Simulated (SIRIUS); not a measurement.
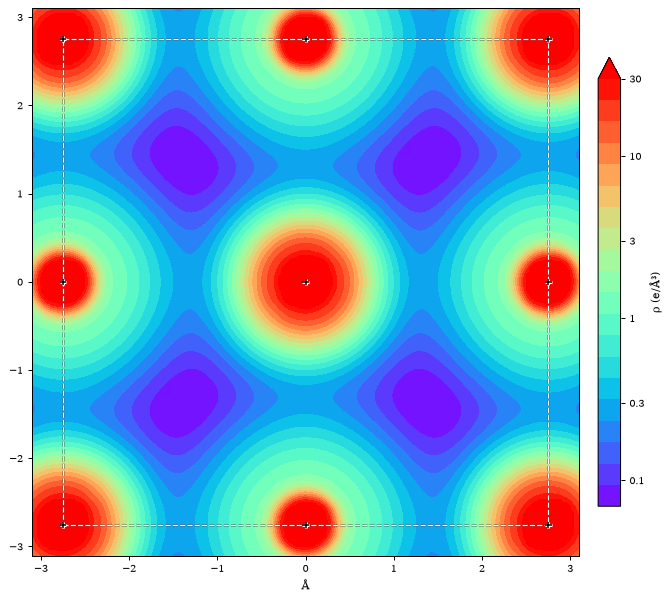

The electron density on a plane through atoms (crosses mark nuclei in the plane).

Method: Kohn-Sham DFT of a periodic cell, PBE, all-electron FP-LAPW in SIRIUS.

Candidates:
A. Al, a = 3.18 Å, b = 3.18 Å, c = 3.18 Å, α = 90.00°, β = 90.00°, γ = 90.00°. Space group Im-3m; a structure from a database of computed crystals, not necessarily the ambient phase.
B. CdS, a = 5.51 Å, b = 5.51 Å, c = 5.51 Å, α = 90.00°, β = 90.00°, γ = 90.00°. Space group Fm-3m; a structure from a database of computed crystals, not necessarily the ambient phase.
C. AlAs, a = 5.66 Å, b = 5.66 Å, c = 5.66 Å, α = 90.00°, β = 90.00°, γ = 90.00°. Space group F-43m.

Question: Which candidate gave the map?

Answer: Candidate B: CdS on the (001) plane of the conventional cell, which holds Cd and S. Cd–S (2.75 Å): ρ is about 0.27 e/Å³ halfway.

Wall times: PBE single point (2 runs), 10 to 40 s each on one thread of Arm Neoverse V2; PBE band structure (2 atoms), 58 s on one thread of Arm Neoverse V1. Each time covers all that its run computed. The hosts were shared with other jobs.
